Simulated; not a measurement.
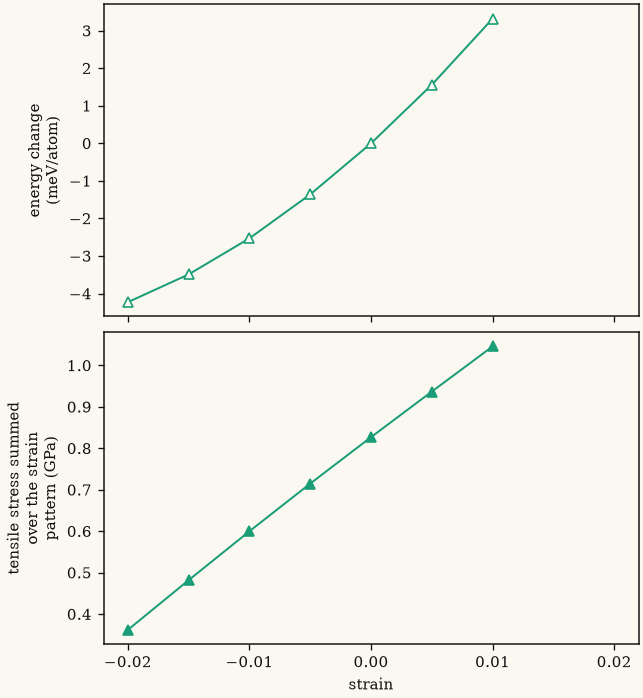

Plotted: energy change and tensile stress summed over the strain pattern against strain for Sr, space group P6_3/mmc (No. 194).

The given structure:
```yaml
crystal:
  lattice:
    - [4.31000, 0.00000, 0.00000]
    - [-2.15500, 3.73257, 0.00000]
    - [0.00000, 0.00000, 7.05000]
  atoms:
    - { symbol: Sr, position: [0.33333, 0.66667, 0.25000] }
    - { symbol: Sr, position: [0.66667, 0.33333, 0.75000] }
```

How it was computed, with an electronic-structure code: homogeneous strain of a crystal along one Voigt pattern with engineering shear, fractional coordinates fixed, by plane-wave density functional theory with PAW datasets, free energies less that of the undisturbed cell; scalar-relativistic. Level: PBEsol, no spin polarisation.

```csv
setting,value
wave cutoff,420 eV
k mesh,12×12×8
occupations,Gaussian
smearing width,0.15 eV
k shift,"(0, 0, 0) (mesh steps)"
start,as given
strain pattern,"(0, 0, 1, 0, 0, 0) (xx yy zz yz xz xy with engineering shear)"
```

The points at strain 0.0150, 0.0175 and 0.0200 are left out of the plot. What values does the calculation give there?

```csv
strain,energy change (meV/atom),tensile stress summed over the strain pattern (GPa)
0.0150,5.26,1.152
0.0175,6.30,1.204
0.0200,7.39,1.256
```

Limits of the calculation: reference crystal is not relaxed.

Timing: 10 of the runs behind this (PBEsol single point; inputs of 2 atoms) took 6.8 to 11 s of wall time each (median 7.6 s), on one thread of Arm Neoverse V1. Launch command: `dft run input.yaml --threads 1 --pin off --max-ram 2560MiB --backend cpu --events-out ev --progress --plain --runs-dir out`. The hosts were shared, and the program was a development build.
